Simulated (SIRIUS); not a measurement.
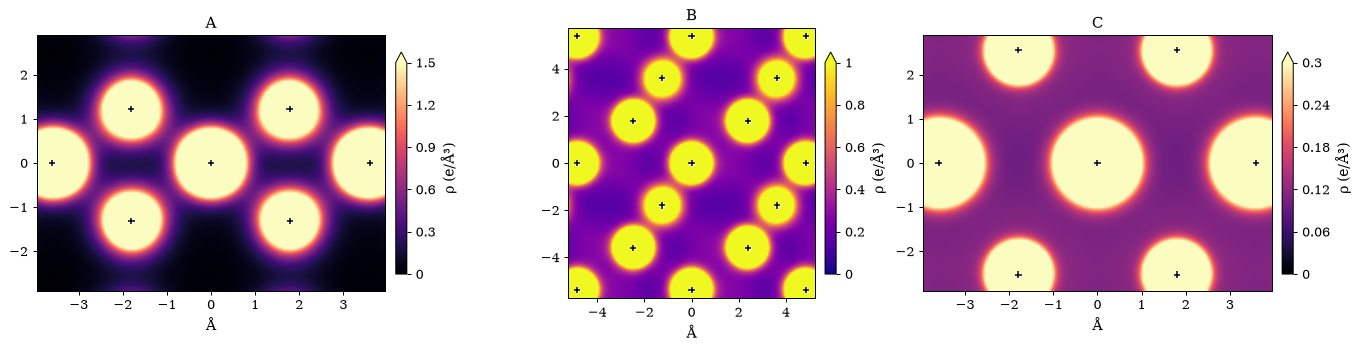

The total electron density of 3 systems, each on a plane through atoms (crosses mark nuclei in the plane).

Computed with SIRIUS, Kohn-Sham DFT of a periodic cell, PBE, all-electron FP-LAPW.

System 1: MgSc, the (101̄) plane of the standardised cell. Space group P1; a cell that goes back to a database of computed crystals (as listed there, or changed since), not necessarily the ambient phase.

```xyz
2
Lattice="0.0000 3.5965 0.0000 -3.5965 0.0000 0.0000 0.0000 0.0000 3.5965" Properties=species:S:1:pos:R:3 pbc="T T T"
Sc    0.0000    1.7581    1.8226
Mg   -1.8077    0.0211    3.5845
```

System 2: ZrO$_{2}$, the (011̄) plane of the conventional cell. Space group P1; a cell that goes back to a database of computed crystals (as listed there, or changed since), not necessarily the ambient phase; not relaxed (largest force 0.5 eV/Å).

System 3: Ta$_{2}$N, the (110) plane of the conventional cell. Space group P-3m1; a cell that goes back to a database of computed crystals (as listed there, or changed since), not necessarily the ambient phase.

```cif
data_structure
_symmetry_space_group_name_H-M 'P 1'
_symmetry_Int_Tables_number 1
_cell_length_a 3.1129
_cell_length_b 3.1129
_cell_length_c 4.8698
_cell_angle_alpha 90.000
_cell_angle_beta 90.000
_cell_angle_gamma 120.000
_cell_volume 40.87
loop_
_atom_site_label
_atom_site_type_symbol
_atom_site_fract_x
_atom_site_fract_y
_atom_site_fract_z
_atom_site_occupancy
Ta1 Ta 0.33333 0.66667 0.25471 1
Ta2 Ta 0.66667 0.33333 0.74529 1
N1 N 0.00000 0.00000 0.00000 1
```

> Which map belongs to which system?

Panel A is system 2, ZrO$_{2}$: the plane holds Zr and O. Zr–O (2.16 Å): ρ at the midpoint is about 0.57 e/Å³. Panel B is system 3, Ta$_{2}$N: the plane holds Ta and N. Ta–N (2.18 Å): the density is about 0.6 e/Å³ at the midpoint. Panel C is system 1, MgSc: the plane holds Sc and Mg. Mg–Sc (3.12 Å): ρ is about 0.11 e/Å³ halfway.

Cost: 3 timed runs behind this (PBE single point; inputs of 2 to 3 atoms) needed 2.7 to 26 min of wall time each, on one thread of Arm Neoverse V1 or Arm Neoverse V2. The hosts were shared, so the times are rough.
